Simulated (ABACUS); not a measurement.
**A series of single points on GaN**

System: GaN (P6₃mc, 4 atoms in the cell).
Method: Kohn-Sham DFT of a periodic cell, PBE, unnamed-code NC PBE, no spin polarisation (ABACUS 3.10.1).

The 7 runs differ only in the geometry, by an even scaling of the cell at fixed fractional positions. The structure derives from an entry of the Crystallography Open Database.

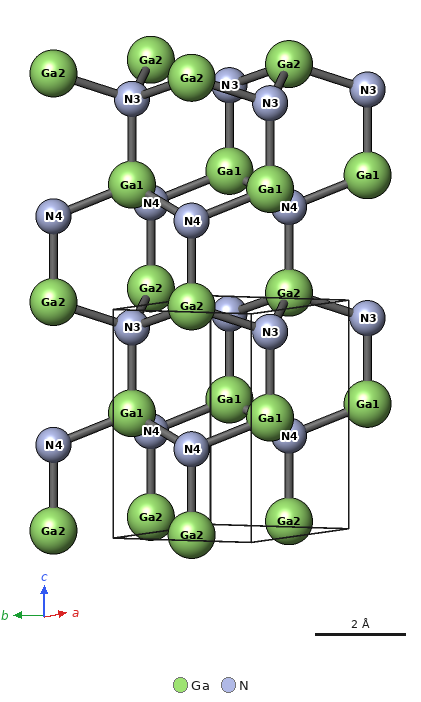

Figure 1. The structure of run 4 (ball-and-stick view of the cell of the calculation, repeated 2 × 2 × 2, seen at an oblique angle; atoms are numbered from 1 in the order of the input).

### Input of run 4
```
INPUT_PARAMETERS
suffix              GaN
calculation         scf
basis_type          lcao
pseudo_dir          ./
orbital_dir         ./
symmetry            1
dft_functional      pbe
ecutwfc             100
pseudo_rcut         10
nspin               1
nbands              22
ks_solver           genelpa
smearing_method     fd
smearing_sigma      0.00367493
scf_thr             1e-07
scf_nmax            100
mixing_type         broyden
mixing_beta         0.7
cal_force           1
cal_stress          1
out_mul             1
```

### File STRU of run 4
```
ATOMIC_SPECIES
Ga 69.7230 Ga.upf
N 14.0070 N.upf

NUMERICAL_ORBITAL
Ga_confined-atom_8au_2s2p2d.orb
N_confined-atom_6au_2s2p1d.orb

LATTICE_CONSTANT
1.8897261246

LATTICE_VECTORS
3.1800000000 0.0000000000 0.0000000000
-1.5900000000 2.7539607840 0.0000000000
0.0000000000 0.0000000000 5.1660000000

ATOMIC_POSITIONS
Direct

Ga
0.0
2
0.6666666667 0.3333333333 0.5000000000 1 1 1
0.3333333333 0.6666666667 0.0000000000 1 1 1

N
0.0
2
0.6666666667 0.3333333333 0.8750000000 1 1 1
0.3333333333 0.6666666667 0.3750000000 1 1 1
```

### File KPT of run 4
```
K_POINTS
0
Gamma
9 9 5 0 0 0
```

Command:
```bash
OMP_NUM_THREADS=1 mpirun -np 4 abacus > log
```

Run 6 differs from it as follows:
```diff
-3.1800000000 0.0000000000 0.0000000000
--1.5900000000 2.7539607840 0.0000000000
-0.0000000000 0.0000000000 5.1660000000
+3.2218469041 0.0000000000 0.0000000000
+-1.6109234521 2.7902012661 0.0000000000
+0.0000000000 0.0000000000 5.2339814801
```

### Results, with one run withheld

| run | volume per atom (Å³) | free energy per atom, from the lowest run given (meV) | pressure (GPa) | gap on the mesh (eV) |
| --- | --- | --- | --- | --- |
| 1 | 10.632 | 87.51 | 24.22 | 2.83 |
| 2 | 10.858 | 57.20 | 18.84 | 2.67 |
| 3 | 11.084 | 34.06 | 14.00 | 2.52 |
| 4 | 11.310 | 17.42 | 9.66 | 2.36 |
| 5 | 11.537 | 6.59 | 5.77 | 2.21 |
| 6 | 11.763 | ? | ? | ? |
| 7 | 11.989 | 0.00 | −0.86 | 1.93 |

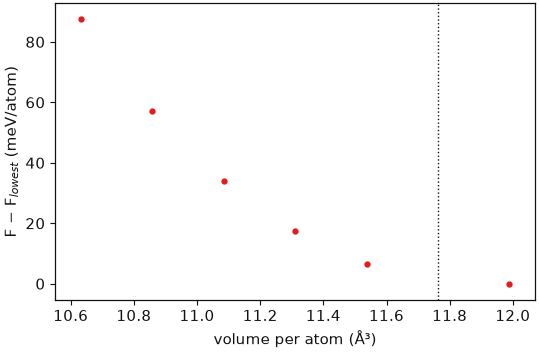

Figure 2. Free energy per atom of the runs given; the dotted line marks run 6.

Estimate the energy of run 6 from the others.

A cubic polynomial in V^(−2/3) (the Birch–Murnaghan form), fitted to the 6 runs given, misses them by at most 0.02 meV per atom. With x = V^(−2/3) − 0.19952 Å⁻², it reads F = 23.282 + 5959.4 x + 3.8416e+05 x² + 7.0558e+05 x³ (meV per atom). At run 6 it gives 0.96 meV per atom, and the run itself gives 0.96. The slope of the fit gives a pressure −dF/dV of 2.27 GPa there, and the run prints 2.27 GPa. The fit has its minimum at 11.924 Å³ per atom, where V d²F/dV² gives 161 GPa. Cell shape and fractional positions are held, so this is the stiffness under even scaling; the relaxed bulk modulus wasn't computed. The gap on the mesh goes, without turning, from 2.83 eV in run 1 to 1.93 eV in run 7; run 6 has 2.07 eV. These are gaps of this functional on this mesh, which can miss the band edges; they aren't the measured gap.

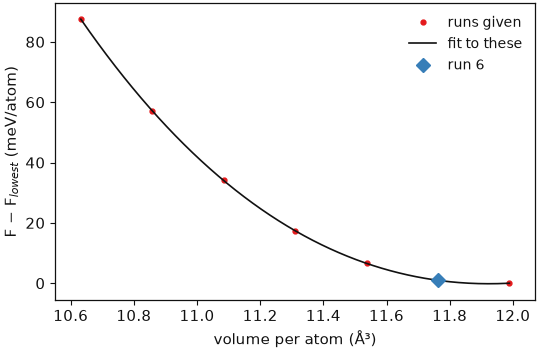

Figure 3. The fit and the withheld run.

### Some lines of the output (run 6)
```
[...]
 E_Fermi        0.9353498846         12.7260880545
 E_Fermi        0.8380264028         11.4019341526
 E_Fermi        0.8240526899         11.2118120352
 E_Fermi        0.8240154193         11.2113049422
 E_Fermi        0.8241278771         11.2128350094
 E_Fermi        0.8241649946         11.2133400192
 E_Fermi        0.8241654137         11.2133457215
 E_Fermi        0.8241653343         11.2133446401
 E_KS(sigma->0) -349.2618935918      -4751.9518471184
 E_Fermi        0.8241653621         11.2133450195
 final etot is -4751.9518471 eV
 EFERMI = 11.213345019 eV
 TOTAL-PRESSURE: 22.708121 KBAR
 !FINAL_ETOT_IS -4751.9518471184255759 eV
```

Notes: Points of doubt noted for this run: home made orbitals.

Run times: 7 timed runs behind this (PBE equation of state; inputs of 4 atoms) took 11 to 12 s of wall time each (median 11 s), on 4 MPI ranks of Intel Xeon Platinum 8259CL (Skylake/Cascade Lake). The hosts were shared, so the times are rough.
